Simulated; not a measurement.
Consider BaS3.

Space group P-42_1m. The cell comes from a database of computed structures, not from a measurement.

```
Ba S
1.0
     6.95196    0.00000    0.00000
     0.00000    6.95196    0.00000
     0.00000    0.00000    4.21601
Ba S
2 6
Direct
  0.50000 0.50000 0.00000
  0.00000 0.00000 0.00000
  0.67788 0.82212 0.47519
  0.82212 0.32212 0.52481
  0.50000 0.00000 0.21151
  0.00000 0.50000 0.78849
  0.32212 0.17788 0.47519
  0.17788 0.67788 0.52481
```

Level of theory: DFT r2SCAN, scalar-relativistic, plane waves, PAW.

### Which states lie at the band edges, or at the Fermi level if it is a metal?

It is gapped, with a Kohn–Sham gap of 1.8 eV on the k-point mesh. The top of the valence band: S 3p (over 95 %) by Löwdin projection on a minimal orbital set; in space S about 90 % and Ba about 10 %. The bottom of the conduction band: S 3p (85 %) and S 3s (15 %) by Löwdin projection on a minimal orbital set; in space S about 90 % and Ba about 10 %.

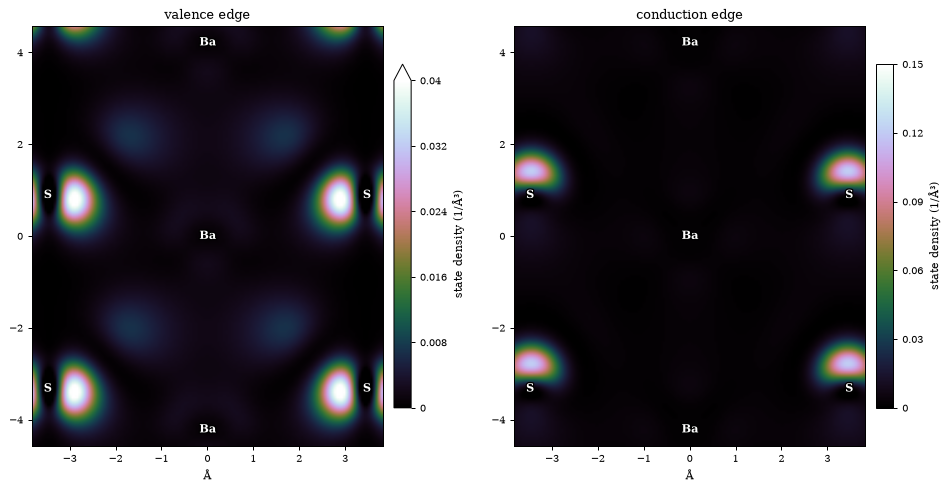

Computed densities of these states (windows −0.6 to 0.0 eV and +1.8 to +2.4 eV about the valence-band maximum) on the (100) plane of the conventional cell.

Core electrons are frozen (PAW), so the fields are smoothed inside the atomic spheres.

Cost of the run: 33 s on 2 threads of Arm Neoverse N1, on a shared host, peak memory 0.79 GiB.
